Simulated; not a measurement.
# Energy of Ta along a strain of the cell

System: Ta (P6₃22, 8 atoms in the cell).
Method: DFT PBEsol, scalar-relativistic, plane waves, PAW, no spin polarisation.

The 5 runs differ only in the geometry, by a strain of the cell at fixed fractional positions. Against run 3, the strain is εzz = η. The structure derives from a Materials Project entry.

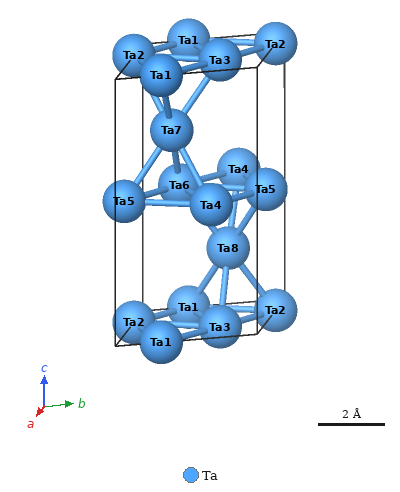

Figure 1. The structure of run 3 (ball-and-stick view of the cell of the calculation, seen slightly off an axis; atoms are numbered from 1 in the order of the input). An atom can appear more than once, as a periodic image.

## Input of run 3
```yaml
crystal:
  lattice:
    - [4.5728176551, 0.0, 0.0]
    - [-2.2864088276, 3.9601762562, 0.0]
    - [0.0, 0.0, 8.3683699696]
  atoms:
    - { symbol: Ta, position: [0.0, 0.3231711746, 0.0] }
    - { symbol: Ta, position: [0.3231711746, 0.0, 0.0] }
    - { symbol: Ta, position: [0.6768288254, 0.6768288254, 0.0] }
    - { symbol: Ta, position: [1.0, 0.6768288254, 0.5] }
    - { symbol: Ta, position: [0.6768288254, 0.0, 0.5] }
    - { symbol: Ta, position: [0.3231711746, 0.3231711746, 0.5] }
    - { symbol: Ta, position: [0.6666666667, 0.3333333333, 0.75] }
    - { symbol: Ta, position: [0.3333333333, 0.6666666667, 0.25] }
basis:
  ecutwfc: 420
kpoints:
  mp_grid: { grid: [12, 12, 6] }
hamiltonian:
  xc: pbesol
scf:
  occupations: { method: gaussian, width: 0.15 }
output:
  forces: true
  stress: true
  eigenvalues: true
```

Command:
```bash
dft run input.yaml --threads 2 --pin off --max-ram 5120MiB --backend cpu --events-out ev --progress --plain --runs-dir out
```

Run 2 differs from it as follows:
```diff
-    - [0.0, 0.0, 8.3683699696]
+    - [0.0, 0.0, 8.0336351708]
```

## Results, with one run withheld

| run | strain parameter η (%) | free energy per atom, from the lowest run given (meV) | pressure (GPa) |
| --- | --- | --- | --- |
| 1 | −8.0000 | 442.81 | 53.22 |
| 2 | −4.0000 | ? | ? |
| 3 | 0.0000 | 126.95 | 33.09 |
| 4 | 4.0000 | 44.36 | 25.57 |
| 5 | 8.0000 | 0.00 | 19.28 |

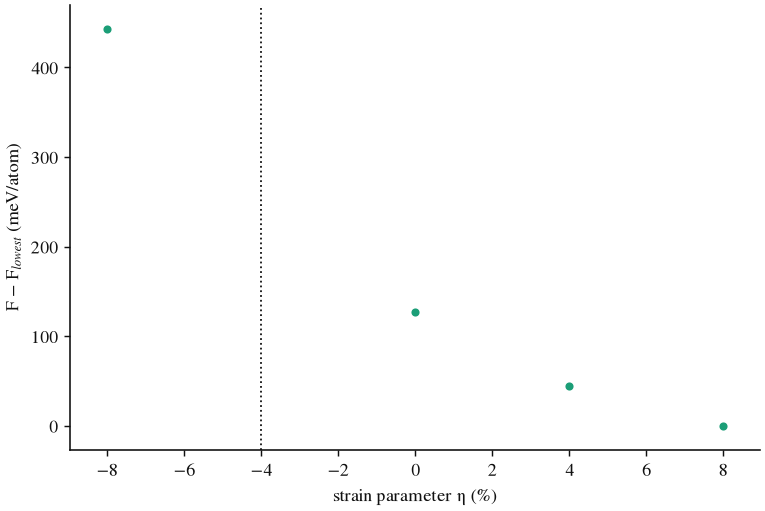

Figure 2. Free energy per atom of the runs given; the dotted line marks run 2.

Estimate the energy of run 2 from the others.

A quadratic polynomial in the coordinate, fitted to the 4 runs given, misses them by at most 2.62 meV per atom. With x = η − 1.0000, it reads F = 102.77 − 24.693 x + 1.4503 x² (meV per atom). At run 2 it gives 262.49 meV per atom, and the run itself gives 256.03. The fit has no minimum inside this range.

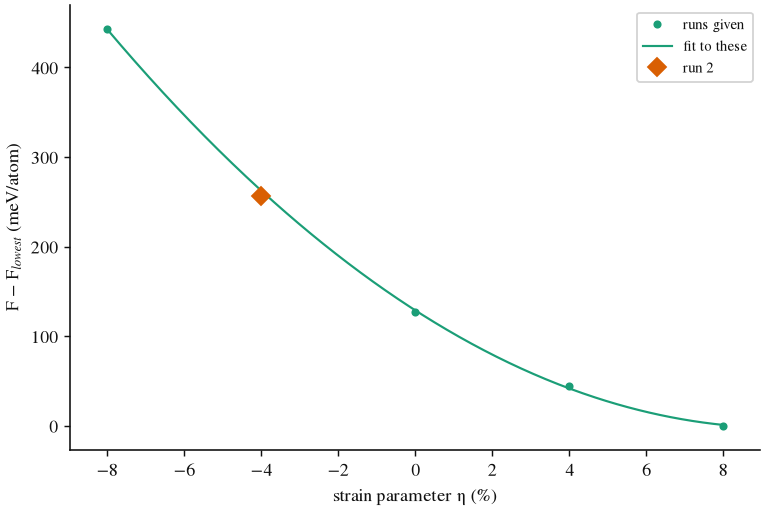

Figure 3. The fit and the withheld run.

## Output, shortened to warnings, some set-up lines, iterations and results (run 2)
```
Basis set: ecut = 420 eV, 2877 PW (Γ), exchange–correlation on 64×64×108 points (8 copies of the dense FFT grid, shifted against one another)
Symmetry: 12 space group operations
k-points: 76 of 864 (time reversal used)
Initial density: superposition of atomic densities (neutral atoms: chi_scale 0, normalization atom), corrected by the library's trained network
[...]
SCF iter   1: F=—  HF=-78436.926531 eV  |F-HF|=—  |Δ(HF+E_count)|=         —  Δρ=7.87e-3  dr2=1.23e-1  ethr=1.77e-3  ⟨swp⟩=6.6  Hψ=19371  notcnv=0
SCF iter   2: F=—  HF=-78436.909134 eV  |F-HF|=—  |Δ(HF+E_count)|=   1.74e-2  Δρ=4.36e-3  dr2=4.03e-2  ethr=1.18e-4  ⟨swp⟩=2.0  Hψ=6051  notcnv=0
SCF iter   3: F=—  HF=-78436.899609 eV  |F-HF|=—  |Δ(HF+E_count)|=   9.52e-3  Δρ=1.40e-3  dr2=6.24e-3  ethr=3.88e-5  ⟨swp⟩=2.0  Hψ=5930  notcnv=0
SCF iter   4: F=—  HF=-78436.898309 eV  |F-HF|=—  |Δ(HF+E_count)|=   1.30e-3  Δρ=4.49e-4  dr2=3.82e-4  ethr=6.00e-6  ⟨swp⟩=2.0  Hψ=6092  notcnv=0
SCF iter   5: F=—  HF=-78436.898220 eV  |F-HF|=—  |Δ(HF+E_count)|=   8.87e-5  Δρ=1.06e-4  dr2=1.71e-5  ethr=3.67e-7  ⟨swp⟩=2.0  Hψ=6078  notcnv=0
SCF iter   6: F=—  HF=-78436.898270 eV  |F-HF|=—  |Δ(HF+E_count)|=   5.01e-5  Δρ=3.77e-5  dr2=1.80e-6  ethr=1.65e-8  ⟨swp⟩=2.0  Hψ=6062  notcnv=0
SCF iter   7: F=-78436.898271 eV  HF=-78436.898271 eV  |F-HF|=5.34e-9  |Δ(HF+E_count)|=   3.50e-7  Δρ=5.47e-6  dr2=3.52e-8  ethr=9.62e-11  ⟨swp⟩=10.8  Hψ=23179  notcnv=0
SCF 1 converged in 7 iterations: F = -78436.898271 eV  dr2 = 3.52e-8
SCF converged after 7 iterations
Free energy (F): -78436.898271 eV
Harris-Foulkes:  -78436.898271 eV  (|F-HF|=5.34e-9)
Internal energy: -78436.805337 eV  (E = F + TS)
E sigma→0 (E₀):  -78436.851804 eV
Entropy (-TS):   -0.092934 eV (-11.617 meV/atom)
Fermi energy:    18.398222 eV
--- Per-component energies (eV) ---
  E_band       = -885.639817
  E_kinetic    = 2987.118134
  E_local      = -5833.228456  (includes V_loc(G=0)·N_el)
  E_nonlocal   = 172.128761
  E_hartree    = 2186.210024
  E_xc         = -1748.969310
  E_vxc        = -1647.680153  (∫ρ·V_xc dr)
  E_paw        = -66193.734573  (= ΣΔE_a)
  E_vpaw       = -936.402293  (= ΣTr[D̂ρ^β])
  E_aug_tail   = 0.001193  (compensation charges beyond the density's cutoff)
  E_ewald      = -10008.040283
  E_core_change = 1.709172  (= ΣΔE_core)
  E_smearing   = -0.092934  (= −TS)
  E_closure    = 0.000000  (closes the sum)
  Σ components = -78436.898271   (vs F -78436.898271, Δ=0.00e0)
--- Forces (eV/Å), atoms counted from 1 ---
  atom   1  Ta     0.12368415    -0.21422724    -0.00000000
  atom   2  Ta    -0.24736831    -0.00000000    -0.00000000
  atom   3  Ta     0.12368415     0.21422724    -0.00000000
  atom   4  Ta    -0.12368415     0.21422724    -0.00000000
  atom   5  Ta     0.24736831     0.00000000     0.00000000
  atom   6  Ta    -0.12368415    -0.21422724     0.00000000
  atom   7  Ta    -0.00000000    -0.00000000     0.00000000
  atom   8  Ta     0.00000000    -0.00000000     0.00000000
  max |Σ_I F_I| component: 7.63e-17 eV/Å
--- Stress (GPa, compression-positive) ---
       46.744990      -0.000000      -0.000000
        0.000000      46.744990       0.000000
       -0.000000       0.000000      32.954411
  P = ⅓ Tr σ = 42.1481 GPa (421.481 kbar)
```

Notes: Spin–orbit coupling is left out, which matters for Ta.

Timing: 5 timed runs behind this (PBEsol single point; inputs of 8 atoms) took 14 to 15 s of wall time each (median 14 s), on 2 threads of Intel Xeon 6975P-C (Granite Rapids). The hosts were shared, and the program was a development build.
